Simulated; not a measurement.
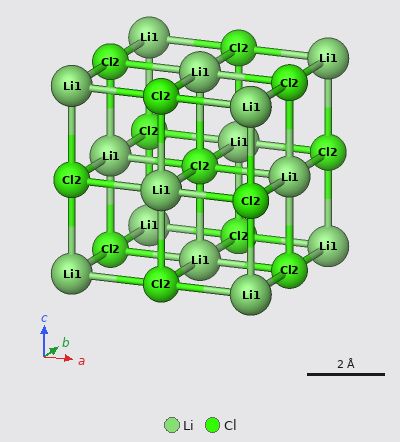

*The structure as given in the input (ball-and-stick view of the cell 4 times as large as that of the calculation, set on its symmetry axes, seen slightly off an axis; atoms are numbered from 1 in the order of the input). An atom can appear more than once, as a periodic image.*

Near neighbours in the periodic cell (some may lie outside the picture): Li has 6 Cl at 2.56 Å; Cl has 6 Li at 2.56 Å.

**Single-point calculation, with input and output: LiCl**

The run: single-point calculation of LiCl (2 atoms in the cell). Method and program: DFT PBE, scalar-relativistic, plane waves, PAW, no spin polarisation.

The structure derives from an entry of the Crystallography Open Database. Figures and captions count atoms from 1; the log counts them from 0 in places.

**Log**
```
Engine: dft, aarch64-unknown-linux-gnu
Pseudopotentials: kind: paw
Pseudopotential: Li, paw, valence charge 3, recommended cutoff 420 eV (normal), Li.paw
Pseudopotential: Cl, paw, valence charge 7, recommended cutoff 420 eV (normal), Cl.paw
Functional definition: PBE
  parameter kappa = 0.804
  parameter beta = 0.06672455060314922
  exchange = pbe_x(kappa = kappa, mu = beta*pi^2/3)
  correlation = pbe_c(beta = beta)
Crystal: 2 atoms, lattice volume = 33.742 Å³
Basis set: ecut = 420 eV, 645 PW (Γ), exchange–correlation on 50×50×50 points (8 copies of the dense FFT grid, shifted against one another)
Bands: 9, of which v1, the nominal top of the filled ones, is band 5 counted from 1 (4 counted from 0)
Symmetry: 48 space group operations
Space group: Fm-3m (ITA 225), of the structure as read, at distance tolerance 3.2e-5 Å
k-points: 29 of 512
Non-local potential: Li, projectors of the file, l = 0: 3, l = 1: 2, l = 2: 1
Non-local potential: Cl, projectors of the file, l = 0: 2, l = 1: 2, l = 2: 2
PAW form: soft (Blöchl's): semilocal exchange-correlation on the pseudo side does not see the compensation charge
PAW one-centre angular grid: Li, 110 points (default); XC on 64 Gauss nodes
PAW one-centre angular grid: Cl, 110 points (default); XC on 64 Gauss nodes
Initial density: superposition of atomic densities (neutral atoms: chi_scale 0, normalization atom), corrected by the library's trained network
Initial wavefunctions: pseudopotential atomic-orbital guess
Functional: x = pbe(κ = 0.804, μ = 0.2195149727645171), c = pbe(β = 0.06672455060314922)
SCF iter   1: F=—  HF=-1287.833547 eV  |F-HF|=—  |Δ(HF+E_count)|=         —  Δρ=2.75e-4  dr2=2.68e-5  ethr=1.77e-3  ⟨swp⟩=6.7  Hψ=1864  notcnv=0
preconditioner: auto → none  [insulator: Δε(μ)=6.333 eV  Ē_g=14.122 eV  σ=0.050 eV  W_gap=1.00  n_scr=8 (ndim 8)  ℏωp=18.1 eV  f_vac=0.000  D(μ)=0.00/eV (n_scr^D=0)  ε∞_Penn≈2.6]
SCF iter   2: F=—  HF=-1287.833413 eV  |F-HF|=—  |Δ(HF+E_count)|=   1.34e-4  Δρ=2.83e-4  dr2=4.11e-5  ethr=2.68e-7  ⟨swp⟩=2.9  Hψ=675  notcnv=0
SCF iter   3: F=—  HF=-1287.833395 eV  |F-HF|=—  |Δ(HF+E_count)|=   1.79e-5  Δρ=1.36e-4  dr2=8.96e-6  ethr=2.68e-7  ⟨swp⟩=2.4  Hψ=362  notcnv=0
SCF iter   4: F=—  HF=-1287.833389 eV  |F-HF|=—  |Δ(HF+E_count)|=   6.08e-6  Δρ=6.64e-5  dr2=2.06e-6  ethr=8.96e-8  ⟨swp⟩=2.0  Hψ=377  notcnv=0
SCF iter   5: F=—  HF=-1287.833389 eV  |F-HF|=—  |Δ(HF+E_count)|=   6.44e-7  Δρ=2.55e-5  dr2=3.18e-7  ethr=2.06e-8  ⟨swp⟩=2.0  Hψ=351  notcnv=0
SCF iter   6: F=-1287.833388 eV  HF=-1287.833388 eV  |F-HF|=1.79e-8  |Δ(HF+E_count)|=   1.04e-7  Δρ=6.99e-6  dr2=2.50e-8  ethr=1.00e-9  ⟨swp⟩=5.2  Hψ=1304  notcnv=0
SCF 1 converged in 6 iterations: F = -1287.833388 eV  dr2 = 2.50e-8
  greatest PAW one-centre occupation: 1.000 electrons in one spin orbital (limit 2), on the Li atom at site 0 (counted from 0), in its partial waves of l = 0
SCF converged after 6 iterations
Free energy (F): -1287.833388 eV
Harris-Foulkes:  -1287.833388 eV  (|F-HF|=1.79e-8)
Internal energy: -1287.833388 eV  (E = F + TS)
E sigma→0 (E₀):  -1287.833388 eV
Fermi energy:    4.869096 eV
--- Per-component energies (eV) ---
  E_band       = -103.241013
  E_kinetic    = 183.765249
  E_local      = -324.947736  (includes V_loc(G=0)·N_el)
  E_nonlocal   = -4.737332
  E_hartree    = 94.681685
  E_xc         = -118.676533
  E_vxc        = -136.936632  (∫ρ·V_xc dr)
  E_paw        = -680.427899  (= ΣΔE_a)
  E_vpaw       = -9.745880  (= ΣTr[D̂ρ^β])
  E_aug_tail   = 0.000088  (compensation charges beyond the density's cutoff)
  E_ewald      = -437.490911
  E_smearing   = -0.000000  (= −TS)
  E_closure    = -0.000000  (closes the sum)
  Σ components = -1287.833388   (vs F -1287.833388, Δ=0.00e0)
--- Forces (eV/Å), atoms counted from 1 ---
  atom   1  Li    -0.00000000     0.00000000     0.00000000
  atom   2  Cl     0.00000000    -0.00000000    -0.00000000
  max |Σ_I F_I| component: 7.64e-30 eV/Å
--- Stress (GPa, compression-positive) ---
        0.397843      -0.000000       0.000000
        0.000000       0.397843      -0.000000
        0.000000       0.000000       0.397843
  P = ⅓ Tr σ = 0.3978 GPa (3.978 kbar)
--- Band table (eV; the first three rows and the last of 29) ---
  k-point 0: bands = ["-41.7995", "-11.6926", "1.7047", "1.7047", "1.7047", "8.0330", "13.4958", "13.4958", "13.4958"]
  k-point 1: bands = ["-41.7991", "-11.6171", "1.1784", "1.6637", "1.6637", "8.4951", "12.7625", "13.4207", "13.4207"]
  k-point 2: bands = ["-41.7982", "-11.4247", "0.1244", "1.5700", "1.5700", "8.9179", "12.3154", "12.3154", "12.6314"]
  k-point 28: bands = ["-41.7959", "-10.8877", "-0.4131", "-0.4131", "0.6446", "11.1869", "11.8064", "12.0906", "12.0906"]
```

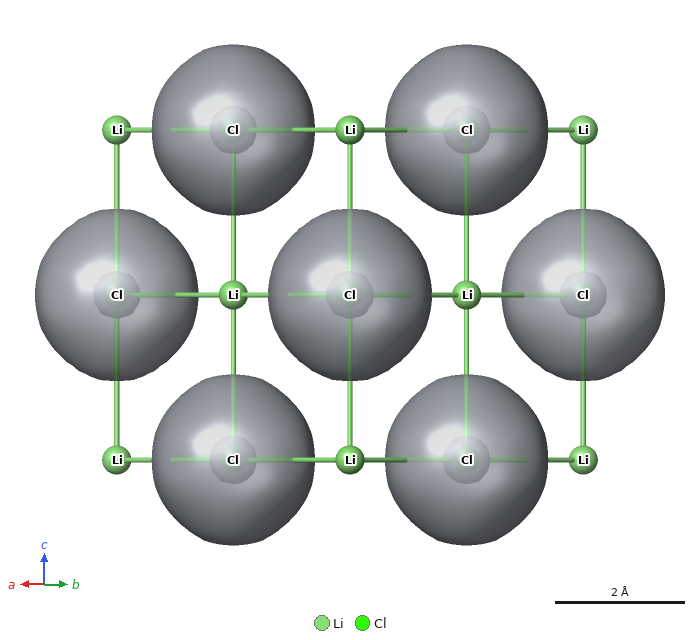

*Isosurface of the ELF at 0.65 (grey), seen along [110]. Core shells and regions of very low density are left out. Sticks mark near contacts. The outline is the cell set on symmetry axes.*

Values along some short contacts: In a PAW calculation such maps are meaningful between the atoms, not at the nuclei.

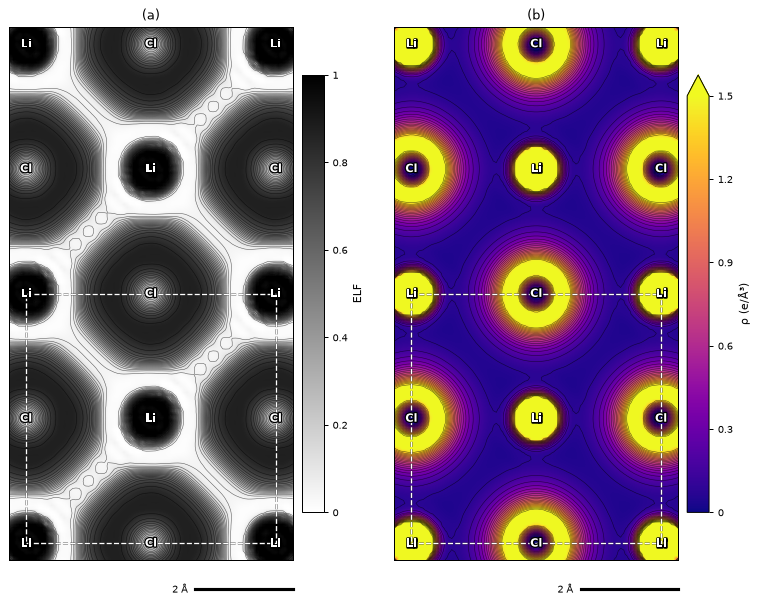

*(a) ELF; (b) valence electron density on the (001) plane of the conventional cell.*

The section cuts through Li and Cl sites. Li–Cl (2.56 Å): ρ at the midpoint is about 0.22 e/Å³; the ELF is about 0.75 at the midpoint, which marks a largely ionic contact. Away from the nuclei the density in this plane falls to 0.04 e/Å³ at its lowest. The strong features right at Li lie inside the PAW spheres (semicore, d or f shells) and say nothing about bonding.

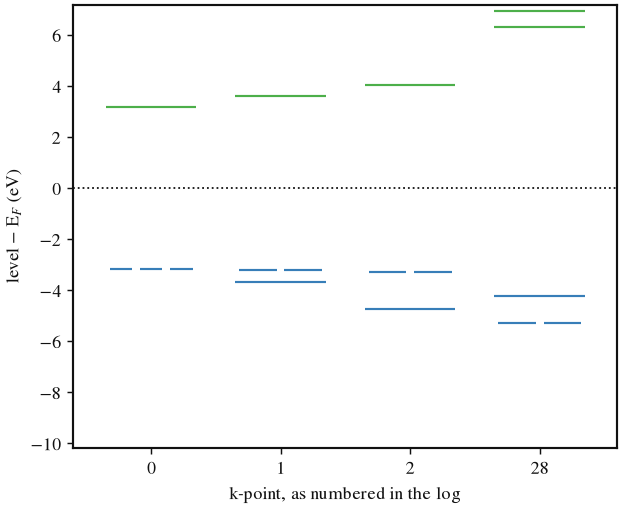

*Kohn–Sham levels near the Fermi level (dotted) at the few k-points that the log prints; levels within 0.02 eV of each other stand side by side.*

Among these points the highest filled and lowest empty levels are 6.33 eV apart, which is the gap on the mesh.

The run was set up as follows.

**Input**
```yaml
crystal:
  lattice:
    - [0.0, 2.56476, 2.56476]
    - [2.56476, 0.0, 2.56476]
    - [2.56476, 2.56476, 0.0]
  atoms:
    - { symbol: Li, position: [0.0, 0.0, 0.0] }
    - { symbol: Cl, position: [0.5, 0.5, 0.5] }
basis:
  ecutwfc: 420
kpoints:
  mp_grid: { grid: [8, 8, 8] }
hamiltonian:
  xc: pbe
scf:
  occupations: { method: gaussian, width: 0.05 }
output:
  forces: true
  stress: true
  eigenvalues: true
  write_density: true
  write_potential: true
  elf: true
  volumetric_format: npy
```

Run as:
```bash
dft run input.yaml --threads 1 --pin off --max-ram 2560MiB --backend cpu --events-out ev --progress --plain --runs-dir out
```

**Results in brief**

- outcome: converged
- space group (tolerance 0.01 Å): Fm-3m (225)
- electrons treated: 10
- free energy: −1287.8334 eV
- Fermi energy: 4.869 eV
- gap on the k-point mesh: 6.33 eV
- pressure: 0.40 GPa
- largest force (length of the vector): under 0.001 eV/Å
- hardware: 1 thread of Arm Neoverse V2, 24 GiB of memory available, shared host
- wall time: 0.94 s
- peak memory: 0.24 GiB
